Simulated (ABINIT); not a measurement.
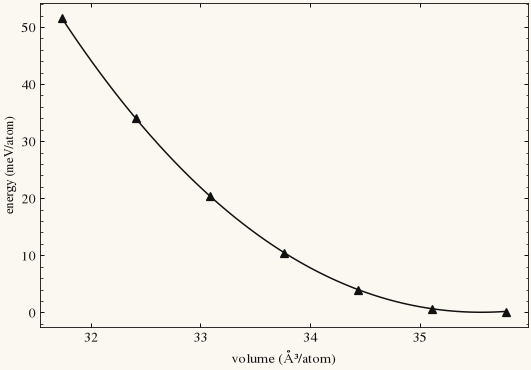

The plot gives the computed energy against volume for MgTe, space group F-43m (No. 216).

Structure:
```yaml
crystal:
  lattice:
    - [0.00000, 3.23200, 3.23200]
    - [3.23200, 0.00000, 3.23200]
    - [3.23200, 3.23200, 0.00000]
  atoms:
    - { symbol: Te, position: [0.25000, 0.25000, 0.25000] }
    - { symbol: Mg, position: [0.00000, 0.00000, 0.00000] }
```

Method: plane-wave DFT, no spin polarisation; energies at scaled volumes of the given cell, shape and fractions fixed, counted from the fit's minimum, third-order Birch-Murnaghan fit (ABINIT 10.8.3). Level: RPBE.

k mesh 7×7×7; occupations Fermi–Dirac; smearing width 0.05 eV; potentials JTH PAW PBE v2.0; wave cutoff 625.9 eV; program settings ecut fine grid 1224.51 eV.

This calculation gives: equilibrium volume 35.56 Å³/atom and bulk modulus 34.2 GPa.

Now the level changes from RPBE to AM05. How do these quantities change?

The equilibrium volume falls from 35.56 to 33.87 Å³/atom (−4.8 %) and the bulk modulus rises from 34.2 to 35.8 GPa (+4.7 %).

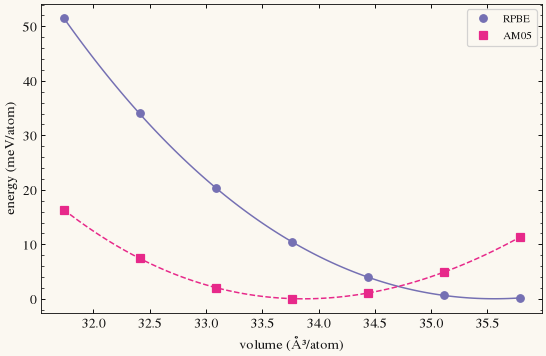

The two results together.

For both, limits of the calculation: pressures at fixed basis lie under the slope of the energies.

V0 and the bulk modulus come from third-order Birch–Murnaghan fits.

Wall times with 2 atoms in the input: RPBE equation of state, 1.7 min; AM05 equation of state, 2 min. They ran on one thread of Arm Neoverse V2. Launch command: `abinit run.abi > log 2>&1`. Each time covers all that its run computed. The hosts were shared with other jobs, which can slow a run.
